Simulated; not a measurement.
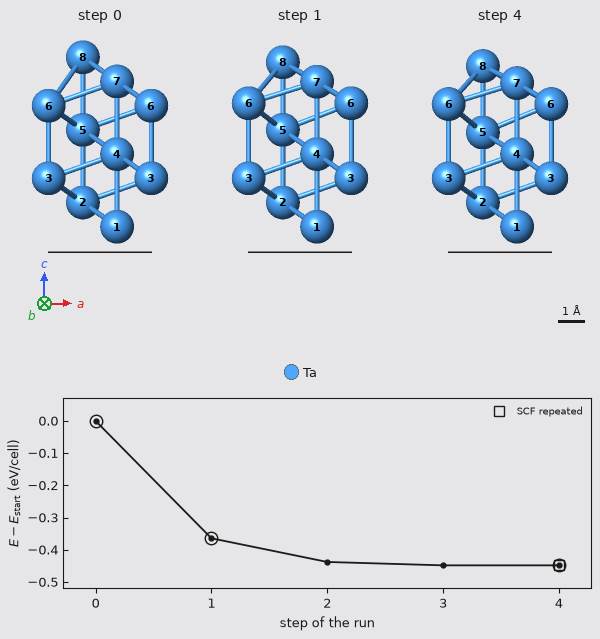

Frames of a constrained relaxation of a slab of composition Ta (cut from the Im-3m phase), marked on the history of the run. A ball-and-stick model of the 1 × 2 repeat of the cell, outlined in the plane, without the vacuum, seen along the b axis.

Case: clean slab, lower half held. The slab is the (1 1 1) face of Ta. 4 atoms are held fixed.

The calculation used DFT PBEsol, scalar-relativistic, plane waves, PAW.

Input
```yaml
crystal:
  lattice:
    - [4.6393552033, 0.0, 0.0]
    - [-2.3196776017, 4.0177994633, 0.0]
    - [0.0, 0.0, 23.6290309072]
  atoms:
    - { symbol: Ta, position: [0.6666666667, 0.3333333333, 0.359726983] }
    - { symbol: Ta, position: [0.3333333333, 0.6666666667, 0.3998049879] }
    - { symbol: Ta, position: [0.0, 0.0, 0.4398829927] }
    - { symbol: Ta, position: [0.6666666667, 0.3333333333, 0.4799609976] }
    - { symbol: Ta, position: [0.3333333333, 0.6666666667, 0.5200390024] }
    - { symbol: Ta, position: [0.0, 0.0, 0.5601170073] }
    - { symbol: Ta, position: [0.6666666667, 0.3333333333, 0.6001950121] }
    - { symbol: Ta, position: [0.3333333333, 0.6666666667, 0.640273017] }
basis:
  ecutwfc: 420
kpoints:
  mp_grid: { grid: [6, 6, 1] }
hamiltonian:
  xc: pbesol
scf:
  occupations: { method: gaussian, width: 0.1 }
output:
  forces: true
  eigenvalues: true
relax:
  adjacent_minimum: "off"
  f_tol: 0.03
  max_steps: 70
  constraints: [{ sites: [0, 1, 2, 3] }]
efield:
  axis: 3
  dipole_correction: true
  ramp_width: 0.04
```

Run as
```bash
dft run input.yaml --threads 4 --pin off --max-ram 10240MiB --backend cpu --events-out ev --progress --plain --runs-dir out
```

Question: What happens along the run?

Answer: Over 3 accepted moves (4 points after the start) the energy falls by 0.448 eV per cell of the calculation. Largest force component left free by the constraints: 2.2 eV/Å at the start, 0.023 eV/Å at the end. 1 step only repeated the SCF at the same geometry. The largest move is that of Ta8, 0.34 Å along the normal (−c). The cell doesn't change. Among the contacts that change: Ta5–Ta8 2.841 → 2.601 Å, Ta6–Ta8 3.281 → 3.064 Å, Ta2–Ta5 2.841 → 2.738 Å, Ta7–Ta8 2.841 → 2.760 Å. From step 0 to 1: Ta8 moves most (0.19 Å), energy −0.364 eV per cell of the calculation. From step 1 to 4: Ta8 moves most (0.15 Å), energy −84.0 meV per cell of the calculation.

A run of the PBEsol relaxation behind this (8 atoms in its input) took 46 s of wall time on 4 threads of Arm Neoverse N1, with a peak memory of 0.89 GiB. The host was shared with other jobs. The program was a development build.
